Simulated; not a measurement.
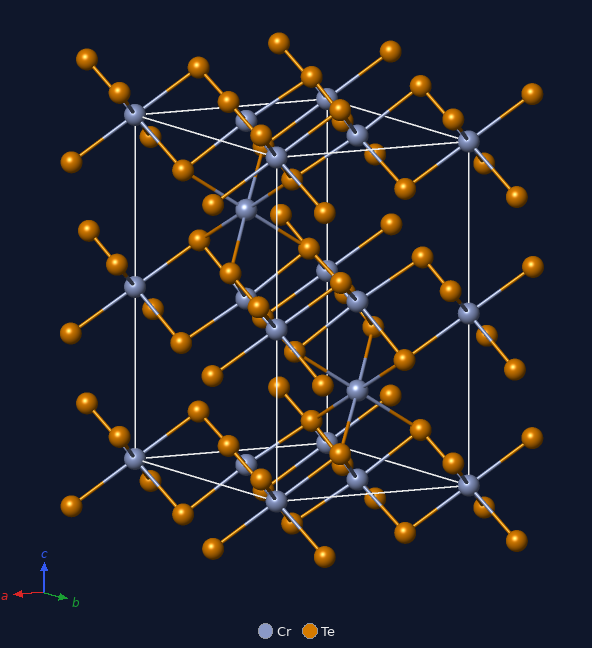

Shown here is a ball-and-stick view of the crystal, taken from a general direction. The frame is the conventional unit cell; atoms at its boundary are shown with their periodic copies. A few atoms beyond the faces are included. Cell: a = 6.896 Å, b = 6.896 Å, c = 12.502 Å, α = 90.00°, β = 90.00°, γ = 120.00°.

- The structure is one of Cr$_{2}$Te$_{3}$.
- The lattice is primitive hexagonal and the space group P-31c (No. 163).
- Cell content 8 Cr, 12 Te; Z = 4.
- Each Cr has six Te in an octahedral arrangement at about 2.7 Å. The Te atoms are each bonded to four Cr at about 2.7 Å.
- The bonds build a three-dimensional framework.

Provenance: a structure listed in the Materials Project. Earlier steps of the study may have refined or changed the cell and positions. The program was used for an electronic-structure calculation on it.

Time and hardware: the PBE single point behind this (20 atoms in its input) needed 64 s (wall time) on 4 threads of Intel Xeon Platinum 8259CL (Skylake/Cascade Lake), with a peak memory of 2.5 GiB. The host was shared, so the time is rough. The program was a development build.
